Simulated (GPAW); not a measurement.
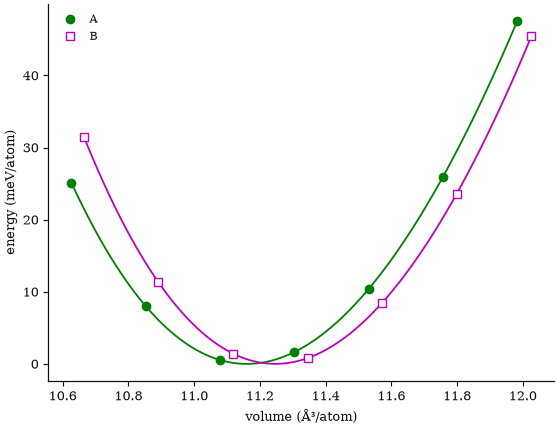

The figure compares two calculations of the energy against volume, each curve from its own zero. The first is for Co₃Mo, space group Pm-3m (No. 221).

The cell holds 4 atoms.

Computed with GPAW 26.7.0: PAW DFT in plane waves, on a grid or in atomic orbitals, collinear spins; energies at scaled volumes of the given cell, shape and fractions fixed, counted from the fit's minimum, third-order Birch-Murnaghan fit. Level: PBEsol, collinear spin.

- k mesh: 8×8×8
- occupations: Fermi–Dirac
- smearing width: 0.05 eV
- potentials: PAW data sets made by gpaw setup for the functional
- wave cutoff: 600 eV
- program settings: basis pw

In the second, Mo is replaced by W on all its sites, which gives Co₃W in the same structure.

> Which of A and B is the second calculation, and what did the change do?

B. The equilibrium volume rises from 11.16 to 11.25 Å³/atom (+0.8 %) and the bulk modulus rises from 288 to 304 GPa (+5.6 %).

V0 and the bulk modulus come from third-order Birch–Murnaghan fits.

Timing: of two timed runs behind this (PBEsol equation of state; inputs of 4 atoms), the shorter took 12 min of wall time and the longer 16 min, on one thread of Arm Neoverse V1 or Arm Neoverse V2. The hosts were shared with other jobs, which can slow a run.
